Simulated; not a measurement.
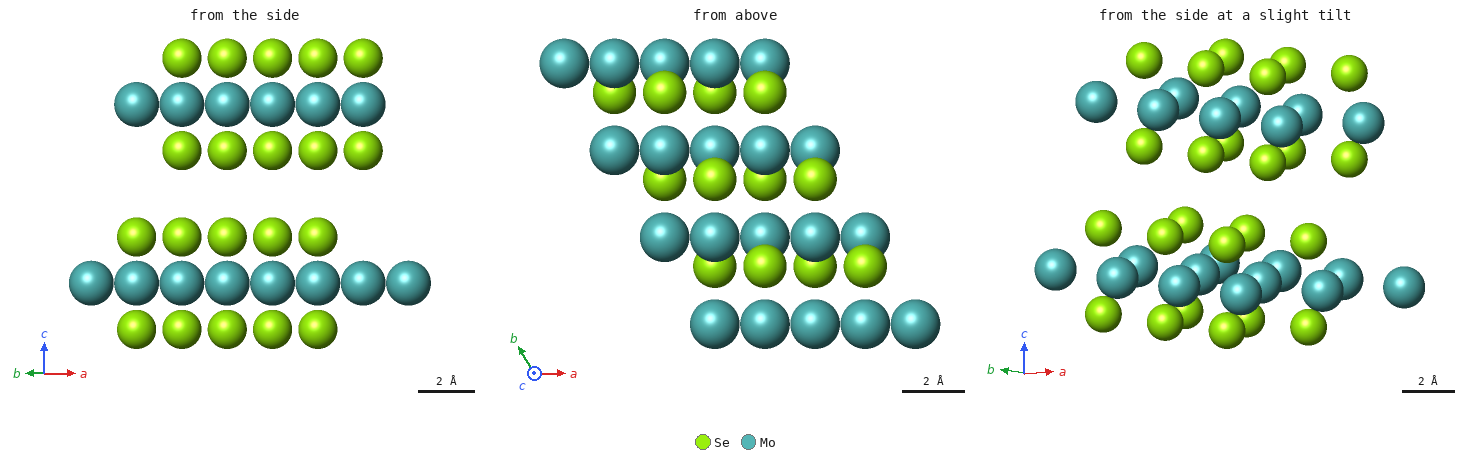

A spheres-only picture of a periodic slab, seen from the side, from above and from the side at a slight tilt. The surface normal points up in side views; the vacuum is left out. 2×3 cells are drawn in the plane, with atoms at the edges repeated.

The cell holds 2 Mo, 4 Se.

With which atoms do the two faces end?

The top face ends in Se, the bottom face in Se. The two faces are alike.

How thick is it?

About 10 Å from the lowest to the highest atom.

Name the atomic layers in order from the top face down.

Six planes: Se / Mo / Se / Se / Mo / Se.

The cell started as a structure based on an entry of the Crystallography Open Database, from which a slab or single sheet was cut. The atoms were relaxed in a fixed cell with the program, DFT PBE+D3(BJ), scalar-relativistic, plane waves, PAW.

The PBE+D3(BJ) relaxation behind this (6 atoms in its input) took 3 min on 4 threads of Intel Xeon Platinum 8488C (Sapphire Rapids), with a peak memory of 1.5 GiB. The host was shared with other jobs. The program was a development build.
